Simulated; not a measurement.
Take the following structure.

```xyz
4
Lattice="6.9414 0.0000 0.0000 0.0000 4.0076 0.0000 -2.3138 0.0000 3.2722" Properties=species:S:1:pos:R:3 pbc="T T T"
Zn    0.0000    0.0000    0.0000
Se    1.2651    2.0038    0.6650
Zn    3.4707    2.0038    0.0000
Se    4.7358    0.0000    0.6650
```

What does this file describe?

Answer. The structure is one of ZnSe. It belongs to space group Cm (No. 8) and has a base-centred monoclinic lattice. Atoms per cell: 4 (2 Zn, 2 Se). Each Zn atom is coordinated by four Se in a distorted tetrahedral arrangement at 2.30 to 2.61 Å. Around each Se lie four Zn in a distorted tetrahedral arrangement at 2.30 to 2.61 Å. The bonds build a three-dimensional framework.

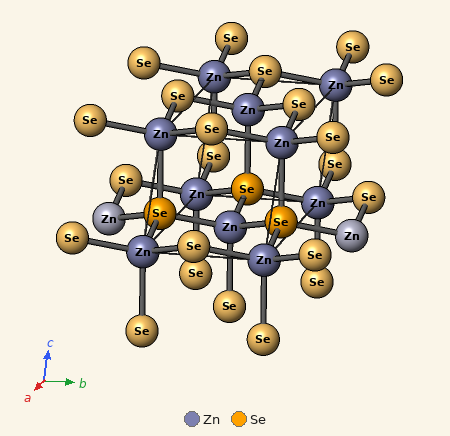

Ball-and-stick model, viewed slightly off an axis. The frame is the conventional unit cell; atoms at its boundary are shown with their periodic copies. The first bonded neighbours in the surrounding cells are also shown, in fainter colours.

The structure comes from a structure as deposited in the Crystallography Open Database. The cell was then strained or its atoms displaced on purpose. A calculation with the program used it as input.

At this level of theory the cell isn't at rest (force components up to 0.8 eV/Å), so its distances can differ from those at equilibrium, the more so the softer the solid.

Cost: the r2SCAN single point behind this (2 atoms in its input) took 22 s of wall time on one thread of Intel Xeon Platinum 8259CL (Skylake/Cascade Lake), with a peak memory of 0.63 GiB. The command was `dft run input.yaml --threads 1 --pin off --max-ram 2560MiB --backend cpu --events-out ev --progress --plain --runs-dir out`. The host was shared, and the program was a development build.
